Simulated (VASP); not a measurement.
System: PbO, space group P4/nmm (No. 129), 4 atoms in the cell. The cell is scaled at fixed shape and fractional positions. At 21.07 Å³/atom, a = 3.997 Å, c = 5.277 Å (tetragonal axes). VASP 6.6.1; r2SCAN, VASP PAW PBE potentials, release 64 (Pb_d, O), no spin polarisation, no spin-orbit coupling, 6×6×6 k mesh, 520 eV cutoff, Gaussian smearing of 0.02 eV.

At 21.07 Å³/atom the lowest conduction levels at the points plotted lie 1.79 eV (M), 2.26 eV (Z), 2.54 eV (Γ) and 3.24 eV (R) above the valence top at Γ.

### How does each level move from 20.23 Å³/atom to 21.91 Å³/atom?

M rises by 0.10 eV, Z stays within 0.01 eV, Γ falls by 0.14 eV and R falls by 0.04 eV. Straight lines against ln V have slopes of +1.3 eV at M, −0.1 eV at Z, −1.8 eV at Γ and −0.5 eV at R. The lowest is the one at M, over the whole range, so among these points the gap stays indirect.

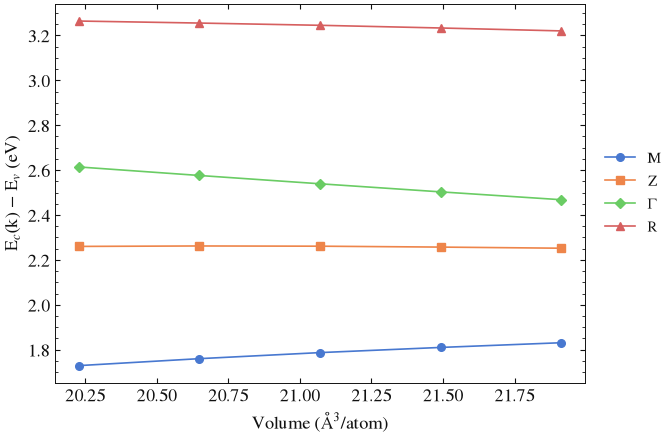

Lowest conduction level at each named k point, counted from the valence-band top at Γ.

| volume | M (eV) | Z (eV) | Γ (eV) | R (eV) |
| --- | --- | --- | --- | --- |
| 20.23 Å³/atom | 1.73 | 2.26 | 2.61 | 3.26 |
| 20.65 Å³/atom | 1.76 | 2.26 | 2.58 | 3.26 |
| 21.07 Å³/atom | 1.79 | 2.26 | 2.54 | 3.24 |
| 21.49 Å³/atom | 1.81 | 2.26 | 2.50 | 3.23 |
| 21.91 Å³/atom | 1.83 | 2.25 | 2.47 | 3.22 |

The PAW data sets were made with another functional. Spin-orbit coupling is left out, which matters for Pb.

Timing: 5 timed runs behind this (r2SCAN equation of state; inputs of 4 atoms) took 84 to 87 s of wall time each (median 85 s), on 2 MPI ranks of Intel Xeon 6975P-C (Granite Rapids). Launch command: `mpirun -np 2 vasp_std > vasp.out`. The hosts were shared with other jobs.
